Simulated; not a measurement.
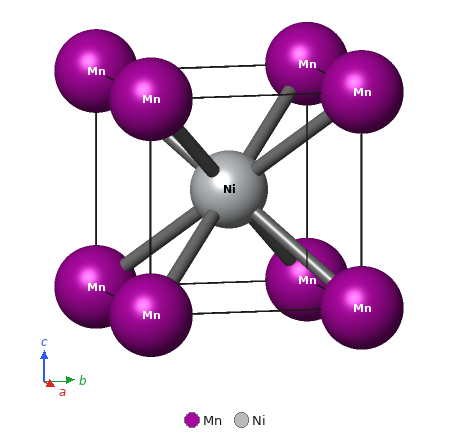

Shown here is a ball-and-stick view of the crystal, taken slightly off an axis. The parallelepiped is the conventional unit cell.

Cell constants: a = 3.029 Å, b = 3.029 Å, c = 3.029 Å, α = 90.00°, β = 90.00°, γ = 90.00°.

Bonding distances used: Mn–Ni up to 2.94 Å (cut-off distances).

> Which compound is drawn?

MnNi. The cell holds 1 Mn, 1 Ni, counting shared atoms by their share.

> Give the space group.

Pm-3m (No. 221), with Mn on 1a and Ni on 1b.

> Structure type?

Caesium chloride (CsCl, B2) type.

> Give the coordination environment of Ni.

Each Ni has eight Mn in a cubic arrangement at about 2.6 Å. Some metal-metal contacts may not be counted.

> Describe the bonded network.

The bonds build a three-dimensional framework.

The initial geometry was a structure as deposited in the Crystallography Open Database. The cell was then strained or its atoms displaced on purpose. It went into a calculation with the program.

At this level of theory the cell isn't at rest (stretched, at -13 GPa), so its distances can differ from those at equilibrium, the more so the softer the solid.

The run behind this (2 atoms in its input) took 58 s of wall time on one thread (processor not recorded). The program was a development build.
